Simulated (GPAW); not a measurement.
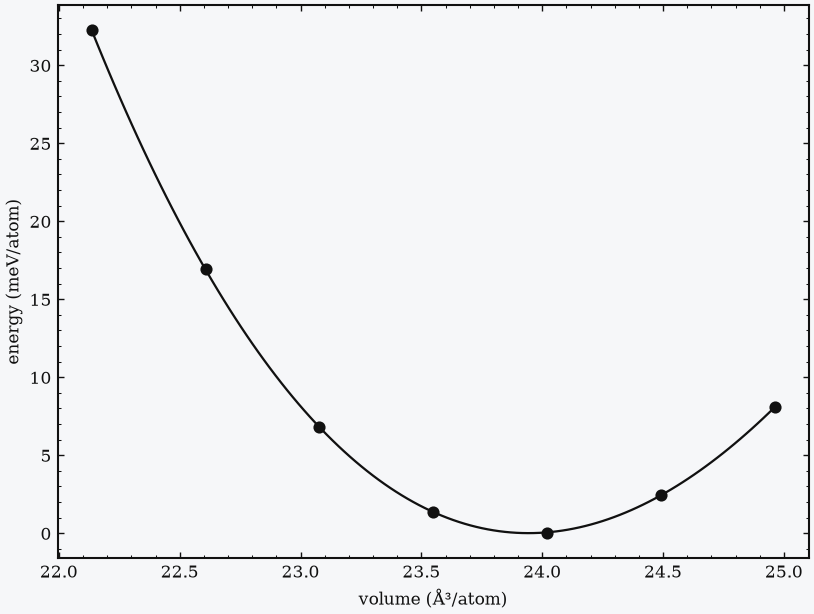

The figure shows the energy against volume for HgS, space group P3_221 (No. 154).

Structure:
```
CELL_PARAMETERS angstrom
4.14500 0.00000 0.00000
-2.07250 3.58968 0.00000
0.00000 0.00000 9.49600
ATOMIC_POSITIONS crystal
Hg 0.28020 0.28020 0.00000
Hg 0.00000 0.71980 0.33333
Hg 0.71980 0.00000 0.66667
S 0.51110 0.51110 0.50000
S 0.00000 0.48890 0.83333
S 0.48890 0.00000 0.16667
```

How it was computed, with GPAW 26.7.0: PAW DFT in plane waves, on a grid or in atomic orbitals, no spin polarisation; energies at scaled volumes of the given cell, shape and fractions fixed, counted from the fit's minimum, third-order Birch-Murnaghan fit. Level: PBEsol.

k mesh 5×5×2; occupations Fermi–Dirac; smearing width 0.05 eV; potentials PAW data sets made by gpaw setup for the functional; wave cutoff 600 eV; program settings basis pw.

From this curve and the settings, what does the calculation give for the pressure at the same points?

The pressure falls from 6.11 GPa at volume 22.14 Å³/atom to −2.49 GPa at 24.96 Å³/atom, and changes sign near 23.92 Å³/atom.

```csv
volume (Å³/atom),pressure (GPa)
22.14,6.11
22.61,4.23
23.08,2.55
23.55,1.06
24.02,-0.27
24.49,-1.45
24.96,-2.49
```

Caveats: spin-orbit coupling left out, heavy elements; the atomic fractions, and in a volume scan the shape, are frozen while scaling, which makes layered, chain and framework solids too stiff.

Cost: the PBEsol equation of state behind this (6 atoms in its input) took 8.8 min (wall time) on one thread of Arm Neoverse V2. The host was shared, so the time is rough.
